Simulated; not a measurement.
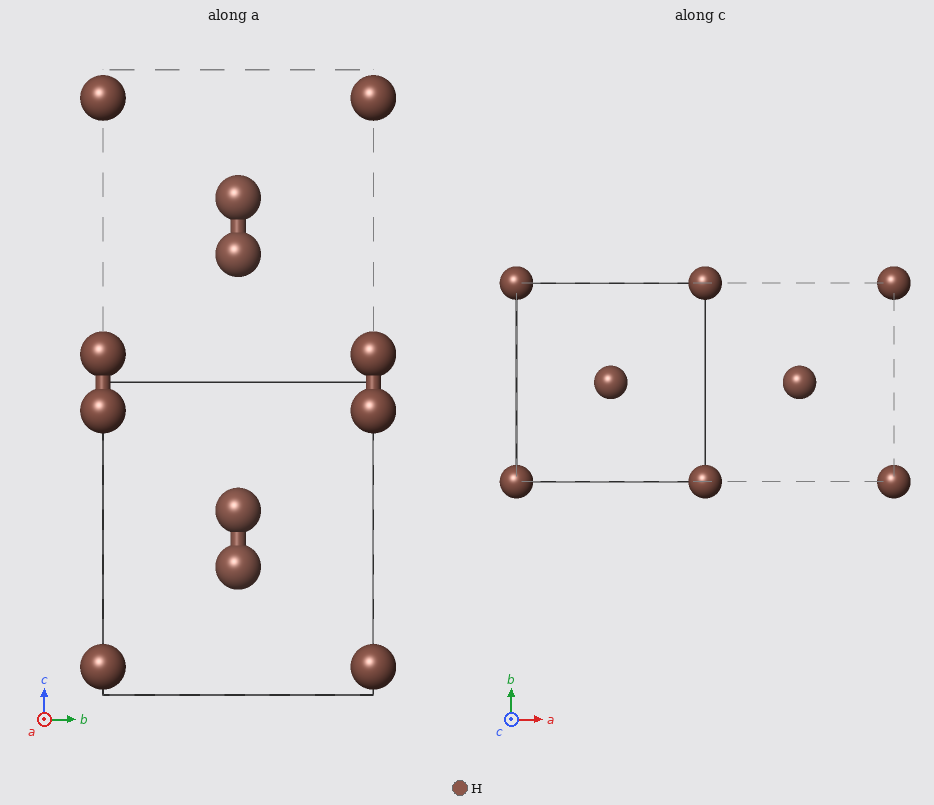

A ball-and-stick rendering, viewed along the a axis and along the c axis. A 2×1×2 array of cells is drawn; the conventional unit cell has the solid edges.

H, space group Immm (No. 71), a = 3.38 Å, b = 3.56 Å, c = 4.12 Å, α = 90.00°, β = 90.00°, γ = 90.00°.

The calculation used an electronic-structure code, DFT LDA, scalar-relativistic, plane waves, PAW, with 420 eV cutoff, k-points about 0.26 Å⁻¹ apart, Gaussian smearing of 0.05 eV, no spin polarisation.

Q: What is the band gap, if any?

A: An insulator at this level, with a gap of 8.27 eV on the k-mesh (the true edges may lie between mesh points, so the gap can be somewhat smaller).

Q: Under what pressure is the structure?

A: The computed pressure is 0.9 GPa (compressed: it would expand). The stress isn't hydrostatic: its largest component is 4.0 GPa in size.

The initial geometry was a structure listed in the Materials Project. The cell was then strained or its atoms displaced on purpose. A calculation with the program used it as input.

At this level of theory the cell isn't at rest (forces up to 1.0 eV/Å), so its distances can differ from those at equilibrium, the more so the softer the solid.

Cost: the LDA single point behind this (2 atoms in its input) took 0.64 s of wall time on one thread (processor not recorded). Command: `dft run input.yaml --threads 1 --pin off --max-ram 1228MiB --backend cpu --events-out ev --progress --plain --runs-dir out`. The program was a development build.
